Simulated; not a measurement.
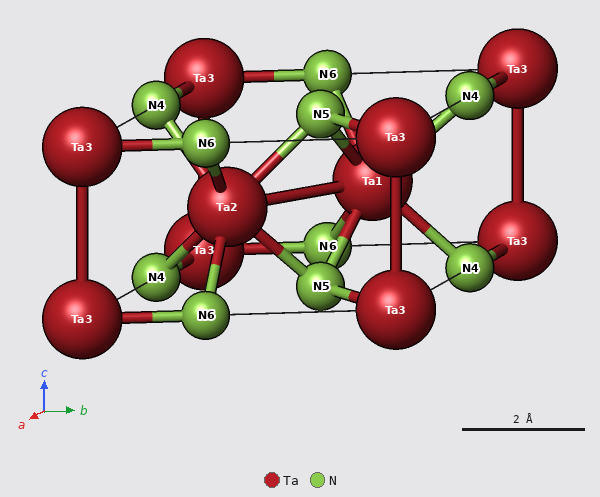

The structure as given in the input (ball-and-stick view of the cell of the calculation, seen slightly off an axis; atoms are numbered from 1 in the order of the input).

# Run report: TaN, band-structure calculation (part 1 of 2)

TaN (6 atoms in the cell), computed with DFT, PBE, all-electron LAPW, scalar-relativistic, no spin polarisation.

The structure derives from an entry of the Crystallography Open Database. Figures and captions count atoms from 1; the log counts them from 0 in places.

## Input
```yaml
crystal:
  lattice:
    - [5.1960008669, 0.0, 0.0]
    - [-2.5980004334, 4.4998687488, 0.0]
    - [0.0, 0.0, 2.911]
  atoms:
    - { symbol: Ta, position: [0.3333333333, 0.6666666667, 0.5] }
    - { symbol: Ta, position: [0.6666666667, 0.3333333333, 0.5] }
    - { symbol: Ta, position: [0.0, 0.0, 0.0] }
    - { symbol: "N", position: [0.39285, 0.0, 0.0] }
    - { symbol: "N", position: [0.60715, 0.60715, 0.0] }
    - { symbol: "N", position: [0.0, 0.39285, 0.0] }
kpoints:
  mp_grid: { grid: [6, 6, 9] }
  band_path:
    path:
      - [0.0, 0.0, 0.0]
      - [0.5, 0.0, 0.0]
      - [0.3333333333, 0.3333333333, 0.0]
      - [0.0, 0.0, 0.0]
      - [0.0, 0.0, 0.5]
      - [0.5, 0.0, 0.5]
      - [0.3333333333, 0.3333333333, 0.5]
      - [0.0, 0.0, 0.5]
      - [0.5, 0.0, 0.5]
    npoints: 14
scf:
  occupations: { method: fermi_dirac, width: 0.01 }
hamiltonian:
  xc: pbe
  pseudopotentials: { kind: all_electron, lapw: { basis_error: 0.001 } }
output:
  forces: true
  stress: true
  eigenvalues: true
  populations: true
  dos: { projected: true, de: 0.2, e_range: [-14, 8] }
```

Run on 2 threads of Arm Neoverse V1, 24 GiB of memory available, shared host.

Launched with:
```bash
dft run input.yaml --threads 2 --pin off --max-ram 6144MiB --backend cpu --events-out ev --progress --plain --runs-dir out
```

## Output
```
Ta: projections on atomic orbitals take those of the free atom 1s2 2s2 2p6 3s2 3p6 3d10 4s2 4p6 4d10 4f14 5s2 5p6 5d3 6s2, of charge +0.00 (hamiltonian.pseudopotentials.projection_atoms)
N: projections on atomic orbitals take those of the free atom 1s2 2s2 2p3, of charge +0.00 (hamiltonian.pseudopotentials.projection_atoms)
LAPW: plane waves up to 10.566 Å⁻¹, error target 1.0e-3 eV per atom; small_component_spin mean_spin; N in spheres of 0.853 Å, 7 of its electrons in bands, Dirac shells []; Ta in spheres of 1.188 Å, 45 of its electrons in bands, Dirac shells [] (how accurate: hamiltonian.pseudopotentials.lapw.basis_error, Limitations)
Engine: dft, aarch64-unknown-linux-gnu
Pseudopotentials: kind: all_electron
Pseudopotential: Ta, LAPW, valence charge 45, lapw/all_electron/scalar/gaussian/Ta, Koelling and Harmon's equation, gaussian nucleus
Pseudopotential: N, LAPW, valence charge 7, lapw/all_electron/scalar/gaussian/N, Koelling and Harmon's equation, gaussian nucleus
Functional definition: PBE
  parameter kappa = 0.804
  parameter beta = 0.06672455060314922
  exchange = pbe_x(kappa = kappa, mu = beta*pi^2/3)
  correlation = pbe_c(beta = beta)
Crystal: 6 atoms, lattice volume = 68.063 Å³
Basis set: ecut = 425.3083148839605 eV, 1323 PW (Γ), exchange–correlation at level 2
Bands: 94, of which v1, the nominal top of the filled ones, is band 78 counted from 1 (77 counted from 0)
Symmetry: 12 space group operations
Space group: P-62m (ITA 189), of the structure as read, at distance tolerance 4.1e-5 Å
k-points: 35 of 324 (time reversal used)
Non-local potential: Ta, projectors of the file, none
Non-local potential: N, projectors of the file, none
Initial density: superposition of atomic densities (chi_scale 0.1, normalization cell, long waves kept (reshape's long-wave potential 0.02 eV rms))
Initial wavefunctions: plane waves of lowest kinetic energy (no species holds an atomic orbital)
Functional: x = pbe(κ = 0.804, μ = 0.2195149727645171), c = pbe(β = 0.06672455060314922)
iter 1 solved again at ethr=1.07e-2 eV; its pass at ethr=1.00e-1 eV (dr2=1.67e1 eV) is discarded
SCF iter   1: F=—  HF=-1278190.764302 eV  |F-HF|=—  |Δ(HF+E_count)|=         —  Δρ=1.44e-1  dr2=1.67e1  ethr=1.07e-2  ⟨swp⟩=2.0  Hψ=20201  notcnv=0
preconditioner: auto → Resta (q_TF=auto, 3.133 Å⁻¹)  ε∞=4.3  [insulator: Δε(μ)=0.087 eV  Ē_g=23.383 eV  σ=0.010 eV  W_gap=0.91  n_scr=32 (ndim 8)  ℏωp=42.7 eV  f_vac=0.000  D(μ)=0.58/eV (n_scr^D=0)  ε∞_Penn≈4.3]
iter 2 solved again at ethr=1.45e-4 eV; its pass at ethr=1.07e-2 eV (dr2=2.27e-1 eV) is discarded
SCF iter   2: F=—  HF=-1278184.900808 eV  |F-HF|=—  |Δ(HF+E_count)|=    5.86e0  Δρ=2.76e-2  dr2=2.26e-1  ethr=1.45e-4  ⟨swp⟩=2.0  Hψ=16655  notcnv=0
SCF iter   3: F=—  HF=-1278184.724615 eV  |F-HF|=—  |Δ(HF+E_count)|=         —  Δρ=2.63e-2  dr2=5.38e-1  ethr=1.45e-4  ⟨swp⟩=3.0  Hψ=10939  notcnv=0
the basis was enlarged: its passes take 1.6 MiB over the memory plan, 2 of 2 planned eigensolver slots
SCF iter   4: F=—  HF=-1278184.769390 eV  |F-HF|=—  |Δ(HF+E_count)|=   4.48e-2  Δρ=5.90e-3  dr2=1.96e-2  ethr=1.45e-4  ⟨swp⟩=2.7  Hψ=10434  notcnv=0
SCF iter   5: F=—  HF=-1278184.669898 eV  |F-HF|=—  |Δ(HF+E_count)|=   9.95e-2  Δρ=3.29e-3  dr2=6.18e-3  ethr=1.26e-5  ⟨swp⟩=2.6  Hψ=10433  notcnv=0
SCF iter   6: F=—  HF=-1278184.668247 eV  |F-HF|=—  |Δ(HF+E_count)|=   1.65e-3  Δρ=1.01e-3  dr2=1.23e-3  ethr=3.96e-6  ⟨swp⟩=2.0  Hψ=10395  notcnv=0
SCF iter   7: F=—  HF=-1278184.668044 eV  |F-HF|=—  |Δ(HF+E_count)|=   2.03e-4  Δρ=5.26e-4  dr2=2.39e-4  ethr=7.90e-7  ⟨swp⟩=2.0  Hψ=9837  notcnv=0
SCF iter   8: F=—  HF=-1278184.668000 eV  |F-HF|=—  |Δ(HF+E_count)|=   4.41e-5  Δρ=1.78e-4  dr2=2.43e-5  ethr=1.53e-7  ⟨swp⟩=2.0  Hψ=9837  notcnv=0
SCF iter   9: F=—  HF=-1278184.667998 eV  |F-HF|=—  |Δ(HF+E_count)|=   1.85e-6  Δρ=4.72e-5  dr2=2.27e-6  ethr=1.55e-8  ⟨swp⟩=2.0  Hψ=9837  notcnv=0
SCF iter  10: F=—  HF=-1278184.667995 eV  |F-HF|=—  |Δ(HF+E_count)|=   2.76e-6  Δρ=2.38e-5  dr2=3.36e-7  ethr=1.45e-9  ⟨swp⟩=2.0  Hψ=9837  notcnv=0
SCF iter  11: F=-1278184.667995 eV  HF=-1278184.667995 eV  |F-HF|=1.16e-9  |Δ(HF+E_count)|=   3.31e-8  Δρ=5.76e-6  dr2=1.86e-8  ethr=2.15e-10  ⟨swp⟩=2.6  Hψ=9866  notcnv=0
SCF 1 converged in 11 iterations: F = -1278184.667995 eV  dr2 = 1.86e-8
```

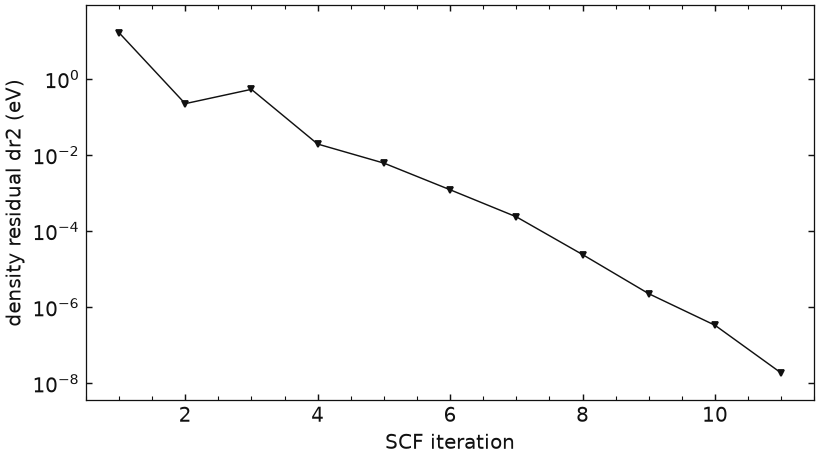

Convergence of the self-consistent field: density residual dr2 against the SCF iteration. The residual comes down, with one marked jump up, by a factor of about 2.5, at step 3.

```
NSCF: frozen V_eff on 113 k-points
SCF converged after 11 iterations
Free energy (F): -1278184.667995 eV
Harris-Foulkes:  -1278184.667995 eV  (|F-HF|=1.16e-9)
Internal energy: -1278184.667368 eV  (E = F + TS)
E sigma→0 (E₀):  -1278184.667682 eV
Entropy (-TS):   -0.000627 eV (-0.105 meV/atom)
Fermi energy:    24.652326 eV
--- Per-component energies (eV) ---
  E_band       = -17473.036066
  E_kinetic    = 1426275.518028
  E_xc         = -26437.143734
  E_electrostatic = -2678023.041662  (all electrons and nuclei)
  E_smearing   = -0.000627  (= −TS)
  E_closure    = 0.000000  (closes the sum)
  E_atoms      = -1278123.336214  (free atoms, spherical and without spin; not in F)
  Σ components = -1278184.667995   (vs F -1278184.667995, Δ=0.00e0)
  Basis errors (estimates in eV, not in F): energy 4.3e-4 per atom: plane waves 3.8e-4 (2.2e-4 summed), levels above the bands 0.0e0, relativity 3.8e-8, radial functions 4.6e-5, core shells 8.0e-11; eigenvalues (radial functions only) 2.5e-6; not estimated: angular momenta, meshes, grids; target (lapw.basis_error) 1.0e-3; muffin-tin radii N 0.853 Å, Ta 1.188 Å
--- Forces (eV/Å), atoms counted from 1 ---
  atom   1  Ta     0.00000000    -0.00000000     0.00000000
  atom   2  Ta     0.00000000     0.00000000     0.00000000
  atom   3  Ta    -0.00000000    -0.00000000     0.00000000
  atom   4  N      0.04005160    -0.00000000     0.00000000
  atom   5  N     -0.02002580    -0.03468570     0.00000000
  atom   6  N     -0.02002580     0.03468570     0.00000000
  max |Σ_I F_I| component: 1.87e-16 eV/Å
--- Stress (GPa, compression-positive) ---
        5.026928      -0.000000       0.000000
       -0.000000       5.026928       0.000000
        0.000000       0.000000       4.933415
  P = ⅓ Tr σ = 4.9958 GPa (49.958 kbar)
--- Band table (eV; the first three rows and the last of 35) ---
  k-point 0: bands = ["-511.4799", "-511.4799", "-510.8894", "-372.0046", "-372.0046", "-372.0046", "-372.0046", "-371.9927", "-371.9927", "-371.4178", "-371.4178", "-371.3909", "-353.1252", "-353.1252", "-353.1252", "-193.5627", "-193.5627", "-193.5627", "-193.5627", "-193.5603", "-193.5603", "-193.5603", "-193.5603", "-193.5374", "-193.5374", "-192.9756", "-192.9756", "-192.9647", "-192.9647", "-192.9333", "-44.6947", "-44.6499", "-44.0608", "-11.5170", "-11.5170", "-11.1646", "-11.1646", "-10.9905", "-10.8822", "-10.7271", "-10.7271", "-10.1128", "3.5173", "3.5173", "3.5175", "3.5361", "3.5367", "3.5367", "3.5394", "3.5394", "3.5474", "3.5474", "3.5691", "3.5723", "3.5773", "3.5952", "4.0844", "4.1213", "4.1446", "4.1446", "4.1521", "4.1521", "4.2085", "6.3734", "9.0565", "9.0565", "15.3116", "18.1213", "18.1213", "18.2062", "18.9280", "18.9280", "19.6600", "19.6600", "20.4155", "21.3335", "22.7713", "23.7597", "23.7597", "25.2789", "25.2789", "26.5115", "26.5923", "26.5923", "27.2145", "27.8715", "27.8715", "29.9047", "29.9047", "31.6163", "31.6163", "33.6276", "34.3306", "34.3306"]
  k-point 1: bands = ["-511.4799", "-511.4799", "-510.8894", "-372.0046", "-372.0046", "-372.0046", "-372.0046", "-371.9927", "-371.9927", "-371.4178", "-371.4178", "-371.3909", "-353.1252", "-353.1252", "-353.1252", "-193.5627", "-193.5627", "-193.5627", "-193.5627", "-193.5603", "-193.5603", "-193.5603", "-193.5603", "-193.5374", "-193.5374", "-192.9756", "-192.9756", "-192.9647", "-192.9647", "-192.9333", "-44.6895", "-44.6448", "-44.0563", "-11.4999", "-11.4999", "-11.1465", "-11.1465", "-11.0961", "-10.9764", "-10.7258", "-10.7258", "-10.1939", "3.5185", "3.5185", "3.5201", "3.5359", "3.5359", "3.5366", "3.5443", "3.5443", "3.5461", "3.5461", "3.5692", "3.5712", "3.5724", "3.5893", "4.0861", "4.1215", "4.1438", "4.1438", "4.1550", "4.1550", "4.2026", "6.6010", "8.9939", "8.9939", "15.7195", "17.9019", "17.9019", "18.3940", "18.8361", "18.8361", "19.5983", "19.5983", "19.7635", "21.7897", "23.2823", "23.2823", "23.3449", "25.8810", "25.8810", "26.6471", "26.6471", "26.7115", "27.4443", "27.8999", "27.8999", "29.7769", "29.7769", "31.2342", "31.2342", "33.9168", "34.9711", "34.9711"]
```

The run behind this (6 atoms in its input) took 4.2 min of wall time on 2 threads of Arm Neoverse V1. The machine was shared, so the time is rough. The program was a development build.
